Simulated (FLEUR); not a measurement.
```yaml
crystal:
  lattice:
    - [4.30683, 0.00000, 0.00000]
    - [-2.15341, 3.72982, 0.00000]
    - [0.00000, 0.00000, 10.72124]
  atoms:
    - { symbol: Sb, position: [0.33333, 0.66667, 0.16667] }
    - { symbol: Sb, position: [0.00000, 0.00000, 0.50000] }
    - { symbol: Sb, position: [0.66667, 0.33333, 0.83333] }
    - { symbol: Sn, position: [0.00000, 0.00000, 0.00000] }
    - { symbol: Sn, position: [0.66667, 0.33333, 0.33333] }
    - { symbol: Sn, position: [0.33333, 0.66667, 0.66667] }
```

Space group R-3m.

The calculation used FLEUR MaX-R8.1 (later development tree), FLEUR Kohn-Sham DFT of a periodic cell, BLYP, all-electron.

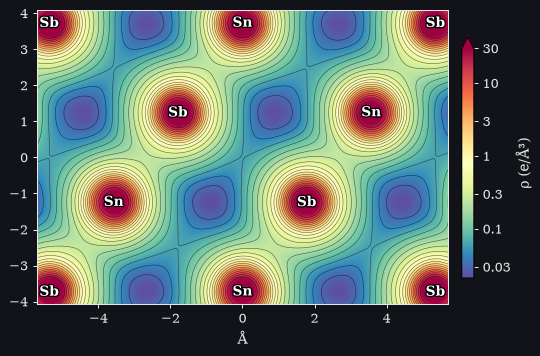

SnSb. Electron density on the (110) plane of the conventional cell.

The calculation treats all electrons.

**Read the bonding off the picture.**

The plane passes through Sb and Sn nuclei.
Sn–Sb (3.06 Å): ρ at the midpoint is about 0.25 e/Å³.
Between the atoms the lowest density in this plane is 0.02 e/Å³.

The BLYP band structure behind this (2 atoms in its input) took 1.7 min (wall time) on one thread of Arm Neoverse V1. Launch command: `inpgen -f crystal.txt -profile fastHighL; fleur_MPI; fleur_MPI (bands)`. The host was shared with other jobs, which can slow a run.
